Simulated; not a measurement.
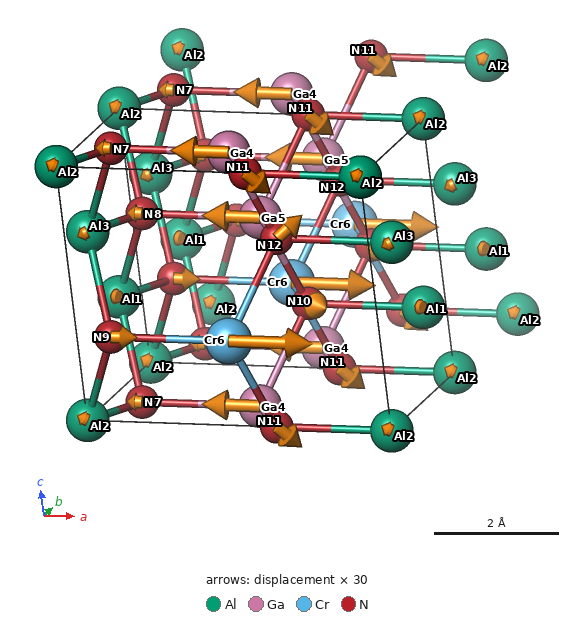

This is a relaxation of crystalline Al$_{3}$CrGa$_{2}$N$_{6}$ (set up in P31m). The starting structure is drawn; orange arrows show the displacements (the part carried along by the change of the cell is left out), 30 times their true length.

A ball-and-stick model of the cell of the calculation, repeated 1 × 2 × 1 with one cell outlined, seen slightly off an axis.

Case: 1 of 3 Ga sites taken by Cr, cell and atoms relaxed.

All numbers below come from an electronic-structure code, DFT LDA, scalar-relativistic, plane waves, PAW. Settings: plane-wave cutoff 420 eV; k-point mesh 8 × 12 × 12; occupations gaussian; smearing width 0.1 eV; collinear spin; cell and atoms relaxed; force threshold 0.015 eV/Å; at most 60 steps.

What did the optimiser do to the structure, and how much energy did it gain?

Answer. The atom that moves furthest relative to the cell is Cr6 (0.047 Å along +a). By element the largest moves are Cr 0.047 Å, Ga 0.033 Å, N 0.019 Å, Al 0.007 Å. Cell: a 5.022 → 5.036 Å (+0.3 %), b = c 5.384 → 5.412 Å (+0.5 %). Volume +1.4 %. Among the contacts that change: Cr6–N9 1.948 → 1.985 Å, Ga4–N10 1.899 → 1.917 Å, Ga4–N7 1.948 → 1.930 Å, Al1–N10 1.899 → 1.886 Å. The space group stays P31m (No. 157). After 4 accepted moves (5 points after the start) the energy has fallen by 50.3 meV per cell of the calculation. Largest force component: 0.49 eV/Å at the start, 0.0015 eV/Å at the end. The pressure goes from 3.14 to 0.10 GPa. The SCF was repeated once at an unchanged geometry on a basis and grid sized afresh for the cell, which shifted the energy by 7.7 meV per cell of the calculation at most. The run took 31 min on 2 threads of AMD EPYC (Zen 3) (shared host), peak memory 1.4 GiB.
